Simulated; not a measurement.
A periodic structure is given below.

```
CELL_PARAMETERS angstrom
3.68592 0.00000 0.00000
0.00000 3.68592 0.00000
0.00000 0.00000 3.68592
ATOMIC_POSITIONS crystal
Co 0.00000 0.00000 0.00000
H 0.50000 0.00000 0.00000
Co 0.00000 0.50000 0.50000
H 0.50000 0.50000 0.50000
Co 0.50000 0.00000 0.50000
H 0.00000 0.00000 0.50000
Co 0.50000 0.50000 0.00000
H 0.00000 0.50000 0.00000
```

Summarise the structure in words.

It has the composition CoH. The space group is Fm-3m (No. 225); the lattice is face-centred cubic. The prototype is rock salt (NaCl type). Atoms per cell: 8 (4 Co, 4 H). Co is coordinated by six H in an octahedral arrangement at 1.84 Å. The neighbours of H are six Co in an octahedral arrangement at 1.84 Å. Some metal-metal contacts may not be counted. The bonds build a three-dimensional framework.

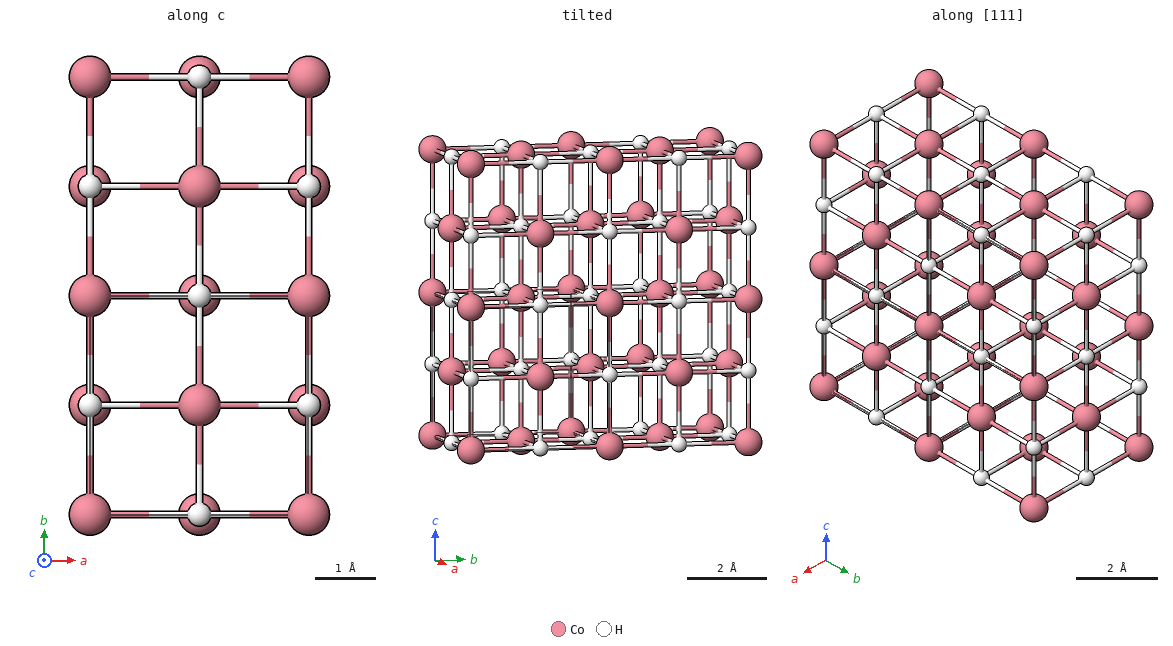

We look at a ball-and-stick model of the crystal along the c axis, slightly off an axis and along [111]. The drawing covers 1×2×2 cells, and the solid lines enclose one conventional unit cell. Colours: cobalt pink, hydrogen white.

The model was built from a structure listed in the Materials Project. Earlier steps of the study may have refined or changed the cell and positions. It went into a calculation with the program.

At this level of theory the cell isn't at rest (stretched, at -6 GPa), so its distances can differ from those at equilibrium, the more so the softer the solid.

Cost: the PBEsol single point behind this (2 atoms in its input) took 16 s of wall time on one thread (processor not recorded). The command was `dft run input.yaml --threads 1 --pin off --max-ram 1228MiB --backend cpu --events-out ev --progress --plain --runs-dir out`. The program was a development build.
